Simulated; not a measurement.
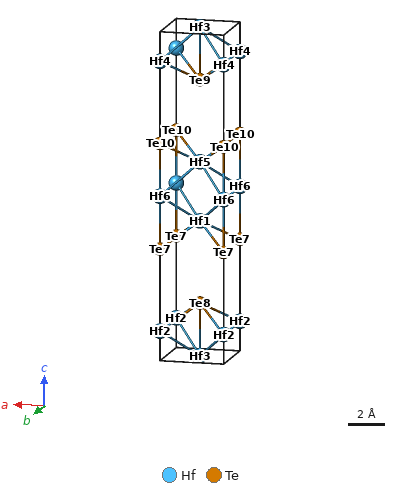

The input geometry of the first run (ball-and-stick view of the cell of the calculation, seen at an oblique angle; atoms are numbered from 1 in the order of the input). Near neighbours in the crystal (not all of them lie inside the picture): Hf has 4 Hf at 3.13 Å and 4 Te at 2.95 Å; Hf has 8 Hf at 3.13 Å and 2 Te at 3.05 Å; Te has 5 Hf at 2.95 to 3.05 Å.

**Hf3Te2: a failed or faulty run and its cure**

System: Hf3Te2 (I4/mmm, 10 atoms in the cell).
Method of the first run: DFT, scan0x, plane waves, PAW.

The structure derives from a Materials Project entry. Text and figures count atoms from 1; the logs count them from 0 in places.

## The input, the first run
```yaml
crystal:
  lattice:
    - [3.7085464262, 0.0, 0.0]
    - [0.0, 3.7085464262, 0.0]
    - [0.0, 0.0, 18.9861943569]
  atoms:
    - { symbol: Hf, position: [0.5, 0.5, 0.4101286559] }
    - { symbol: Hf, position: [0.0, 0.0, 0.0898713441] }
    - { symbol: Hf, position: [0.5, 0.5, 0.0] }
    - { symbol: Hf, position: [0.0, 0.0, 0.9101286559] }
    - { symbol: Hf, position: [0.5, 0.5, 0.5898713441] }
    - { symbol: Hf, position: [0.0, 0.0, 0.5] }
    - { symbol: Te, position: [0.0, 0.0, 0.3393569215] }
    - { symbol: Te, position: [0.5, 0.5, 0.1606430785] }
    - { symbol: Te, position: [0.5, 0.5, 0.8393569215] }
    - { symbol: Te, position: [0.0, 0.0, 0.6606430785] }
basis:
  ecutwfc: 420
kpoints:
  mp_grid: { grid: [10, 10, 2] }
hamiltonian:
  xc: scan0x
scf:
  occupations: { method: gaussian, width: 0.1 }
  max_iter: 80
output:
  forces: true
  eigenvalues: true
  stress: true
```

Command:
```bash
dft run input.yaml --threads 1 --pin off --max-ram 2560MiB --backend cpu --events-out ev --progress --plain --runs-dir out
```

Hardware: 1 thread of Arm Neoverse V1, 24 GiB of memory available, shared host.

## Output (the first run)
```
Error: YAML parse error: error: line 22 column 7: hamiltonian.xc: unknown variant `scan0x`, expected one of `lda`, `lda-pw`, `pw92`, `pbe`, `pbesol`, `rpbe`, `revpbe`, `blyp`, `pbe0`, `revpbe0`, `b3lyp`, `b3lyp5`, `hse06`, `wpbeh`, `hiss`, `lc_wpbe`, `cam_b3lyp`, `hf`, `r2scan`, `r2scanh`, `r2scan0`, `r2scan50`
  --> <input>:22:7
   |
20 |   mp_grid: { grid: [10, 10, 2] }
21 | hamiltonian:
22 |   xc: scan0x
   |       ^ hamiltonian.xc: unknown variant `scan0x`, expected one of `lda`, `lda-pw`, `pw92`, `pbe`, `pbesol`, `rpbe`, `revpbe`, `blyp`, `pbe0`, `revpbe0`, `b3lyp`, `b3lyp5`, `hse06`, `wpbeh`, `hiss`, `lc_wpbe`, `cam_b3lyp`, `hf`, `r2scan`, `r2scanh`, `r2scan0`, `r2scan50`
23 | scf:
24 |   occupations: { method: gaussian, width: 0.1 }
   |
```

**What went wrong, and how is the input to be mended?**

The input was spoiled on purpose: an unknown functional (`hamiltonian.xc`). The program refused the input: “YAML parse error: error: line 22 column 7: hamiltonian.xc: unknown variant `scan0x`, expected one of `lda`, `lda-pw`, `pw92`, `pbe`, `pbesol`, `rpbe`, `revpbe`, `blyp`, `pbe0`, `revpbe0`, `b3lyp`, `b3lyp5`, `hse06`, `wpbeh`, `hiss`, `lc_wpbe`, `cam_b3lyp`, `hf`, `r2scan`, `r2scanh`, `r2scan0`, `r2scan50` …”

A run of the same system that converges differs from this input as follows (lines with − go, lines with + come):
```diff
-  xc: scan0x
+  xc: pbe
-  max_iter: 80
```

## Output, shortened to warnings, some set-up lines, iterations and results (the second run)
```
Basis set: ecut = 420 eV, 5095 PW (Γ), exchange–correlation on 50×50×256 points (8 copies of the dense FFT grid, shifted against one another)
Symmetry: 32 space group operations
k-points: 42 of 200
Initial density: superposition of atomic densities (neutral atoms: chi_scale 0, normalization atom), corrected by the library's trained network
[...]
SCF iter   1: F=—  HF=-122254.058861 eV  |F-HF|=—  |Δ(HF+E_count)|=         —  Δρ=4.55e-3  dr2=3.27e-1  ethr=1.77e-3  ⟨swp⟩=5.9  Hψ=18272  notcnv=0  defer=57
SCF iter   2: F=—  HF=-122254.096473 eV  |F-HF|=—  |Δ(HF+E_count)|=   3.76e-2  Δρ=4.48e-3  dr2=6.15e-1  ethr=1.49e-4  ⟨swp⟩=2.1  Hψ=7225  notcnv=0  defer=666
SCF iter   3: F=—  HF=-122254.029924 eV  |F-HF|=—  |Δ(HF+E_count)|=   6.65e-2  Δρ=1.26e-3  dr2=1.88e-2  ethr=1.49e-4  ⟨swp⟩=2.0  Hψ=5969  notcnv=0  defer=666
SCF iter   4: F=—  HF=-122254.027189 eV  |F-HF|=—  |Δ(HF+E_count)|=   2.74e-3  Δρ=3.61e-4  dr2=4.76e-4  ethr=8.54e-6  ⟨swp⟩=2.0  Hψ=9861  notcnv=0  defer=370
SCF iter   5: F=—  HF=-122254.027015 eV  |F-HF|=—  |Δ(HF+E_count)|=   1.74e-4  Δρ=8.80e-5  dr2=1.81e-5  ethr=2.16e-7  ⟨swp⟩=2.0  Hψ=9262  notcnv=0  defer=370
SCF iter   6: F=—  HF=-122254.026826 eV  |F-HF|=—  |Δ(HF+E_count)|=   1.89e-4  Δρ=3.15e-5  dr2=2.37e-6  ethr=8.22e-9  ⟨swp⟩=2.0  Hψ=9705  notcnv=0  defer=367
SCF iter   7: F=—  HF=-122254.026826 eV  |F-HF|=—  |Δ(HF+E_count)|=   2.97e-7  Δρ=1.26e-5  dr2=3.73e-7  ethr=1.08e-9  ⟨swp⟩=2.0  Hψ=9522  notcnv=0  defer=367
SCF iter   8: F=-122254.026826 eV  HF=-122254.026826 eV  |F-HF|=5.18e-9  |Δ(HF+E_count)|=   1.50e-8  Δρ=3.72e-6  dr2=2.21e-8  ethr=4.55e-11  ⟨swp⟩=10.5  Hψ=22943  notcnv=0
SCF 1 converged in 8 iterations: F = -122254.026826 eV  dr2 = 2.21e-8
SCF converged after 8 iterations
Free energy (F): -122254.026826 eV
Harris-Foulkes:  -122254.026826 eV  (|F-HF|=5.18e-9)
Internal energy: -122254.009048 eV  (E = F + TS)
E sigma→0 (E₀):  -122254.017937 eV
Entropy (-TS):   -0.017778 eV (-1.778 meV/atom)
Fermi energy:    14.965273 eV
--- Per-component energies (eV) ---
  E_band       = -1238.498975
  E_kinetic    = 3262.564948
  E_local      = -49784.563470  (includes V_loc(G=0)·N_el)
  E_nonlocal   = -8707.916176
  E_hartree    = 24490.516152
  E_xc         = -2297.180294
  E_vxc        = -2013.942079  (∫ρ·V_xc dr)
  E_paw        = -60212.303079  (= ΣΔE_a)
  E_vpaw       = 7024.324629  (= ΣTr[D̂ρ^β])
  E_aug_tail   = -0.000654  (compensation charges beyond the density's cutoff)
  E_ewald      = -29005.126474
  E_smearing   = -0.017778  (= −TS)
  E_closure    = -0.000000  (closes the sum)
  Σ components = -122254.026826   (vs F -122254.026826, Δ=0.00e0)
--- Forces (eV/Å), atoms counted from 1 ---
  atom   1  Hf    -0.00000000     0.00000000     0.03959211
  atom   2  Hf     0.00000000    -0.00000000    -0.03959211
  atom   3  Hf     0.00000000    -0.00000000     0.00000000
  atom   4  Hf    -0.00000000     0.00000000     0.03959211
  atom   5  Hf     0.00000000    -0.00000000    -0.03959211
  atom   6  Hf     0.00000000    -0.00000000     0.00000000
  atom   7  Te     0.00000000     0.00000000    -0.00043466
  atom   8  Te    -0.00000000    -0.00000000     0.00043466
  atom   9  Te     0.00000000    -0.00000000    -0.00043466
  atom  10  Te    -0.00000000     0.00000000     0.00043466
  max |Σ_I F_I| component: 1.39e-17 eV/Å
--- Stress (GPa, compression-positive) ---
        0.051827       0.000000      -0.000000
        0.000000       0.051827      -0.000000
       -0.000000      -0.000000      -0.121442
  P = ⅓ Tr σ = -0.0059 GPa (-0.059 kbar)
```

## The two runs side by side

| quantity | the first run | the second run |
| --- | --- | --- |
| outcome | refused | converged |
| free energy per atom (eV) | – | −12225.4027 |
| gap on the mesh (eV) | – | 0.00 |
| pressure (GPa) | – | −0.01 |
| volume per atom (Å³) | – | 26.11 |
| largest force (eV/Å) | – | 0.040 |
| SCF iterations | – | 8 |
| irreducible k-points | – | 42 |
| plane waves at Γ | – | 5095 |

Notes on the second run: Spin–orbit coupling is left out, which matters for Hf.
